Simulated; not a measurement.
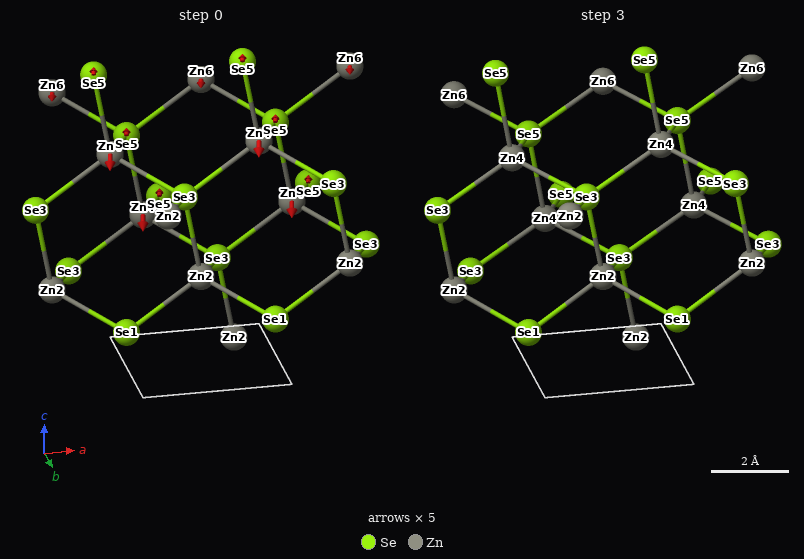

The structure of a slab of composition ZnSe (cut from the F-43m phase) before (left) and after (right) a constrained relaxation, at one scale. The red arrows give the displacements, magnified 5 times.

The picture is a ball-and-stick view of the cell of the calculation, outlined in the plane, without the vacuum, seen from a free direction.

Case: clean slab, lower half held. The slab is the (1 0 0) face of ZnSe. 3 atoms are held fixed.

Level of theory: DFT PBEsol, scalar-relativistic, plane waves, PAW. (plane-wave cutoff 420 eV; k-point mesh 7 × 7 × 1; occupations gaussian; smearing width 0.05 eV; no spin polarisation; dipole correction; atoms relaxed in a fixed cell; force threshold 0.03 eV/Å; at most 70 steps)

> Describe what moved and what it gained.

The atom that moves furthest is Zn4 (0.097 Å along the normal (−c)). Largest moves by element: Zn 0.097 Å, Se 0.045 Å. The cell stays as it was. Some distances before and after: Zn4–Se5 2.439 → 2.524 Å, Se3–Zn4 2.439 → 2.385 Å, Se5–Zn6 2.439 → 2.385 Å. Among the angles between lasting bonds that change: Se5–Zn4–Se5 109.5° → 104.2°, Zn4–Se5–Zn4 109.5° → 104.2°, Se3–Zn4–Se3 109.5° → 113.3°. Over 3 geometry steps the energy falls by 54.2 meV per cell of the calculation. The largest force component left free by the constraints goes from 0.72 to 0.0085 eV/Å.

Time and hardware: a run of the PBEsol relaxation behind this (6 atoms in its input) took 23 s (wall time) on 2 threads of AMD EPYC 9R45 (Zen 5), with a peak memory of 0.76 GiB. The command was `dft run input.yaml --threads 2 --pin off --max-ram 5120MiB --backend cpu --events-out ev --progress --plain --runs-dir out`. The host was shared, and the program was a development build.
